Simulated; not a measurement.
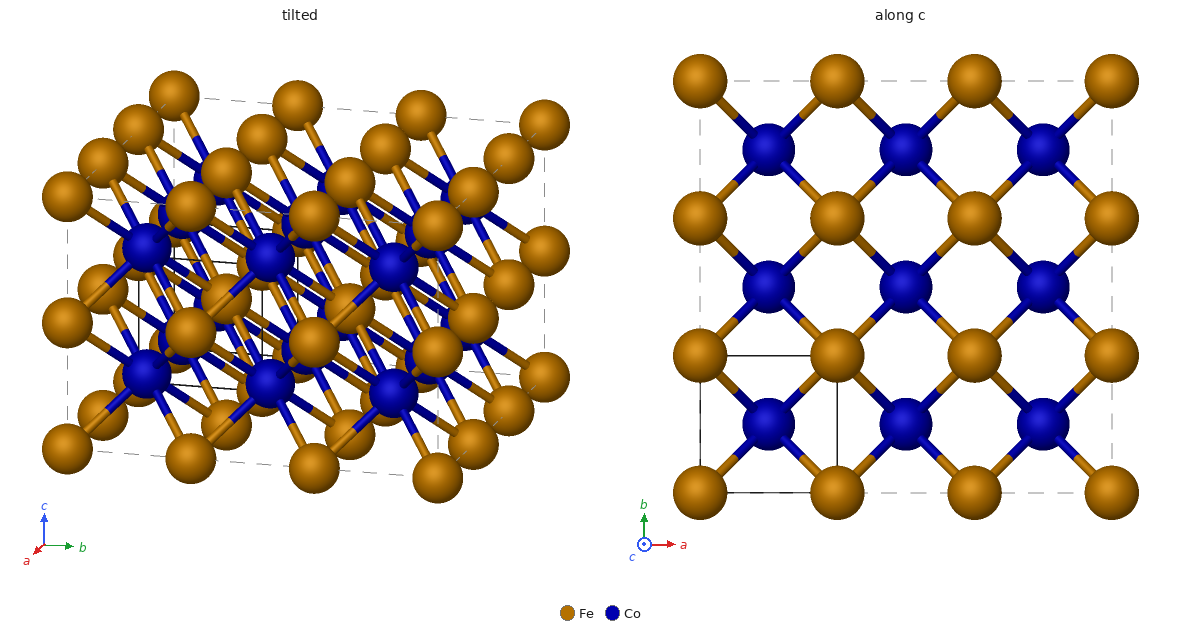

We look at a ball-and-stick model of the crystal slightly off an axis and along the c axis. The solid frame is a single unit cell within a 3×3×2 block. Cell: a = 2.845 Å, b = 2.845 Å, c = 2.902 Å, α = 90.00°, β = 90.00°, γ = 90.00°.

The formula is FeCo. Strictly the space group is P4/mmm (No. 123, within 0.01 Å). It is a distorted form of a primitive cubic structure, space group Pm-3m (No. 221) within 0.25 Å: caesium chloride (CsCl, B2) type. Content of the cell: 1 Fe, 1 Co (Z = 1). Each Fe atom is coordinated by eight Co in a cubic arrangement at about 2.5 Å. The neighbours of Co are eight Fe in a cubic arrangement at about 2.5 Å. Some metal-metal contacts may not be counted. The bonds build a three-dimensional framework.

The starting point was a structure listed in the Materials Project. Later steps of the study changed the cell or its atoms. It was the input of a calculation with the program.

Run time: the PBE single point behind this (2 atoms in its input) took 50 s (wall time) on one thread (processor not recorded). The command was `dft run input.yaml --threads 1 --pin off --max-ram 1331MiB --backend cpu --events-out ev --progress --plain --runs-dir out`. The program was a development build.
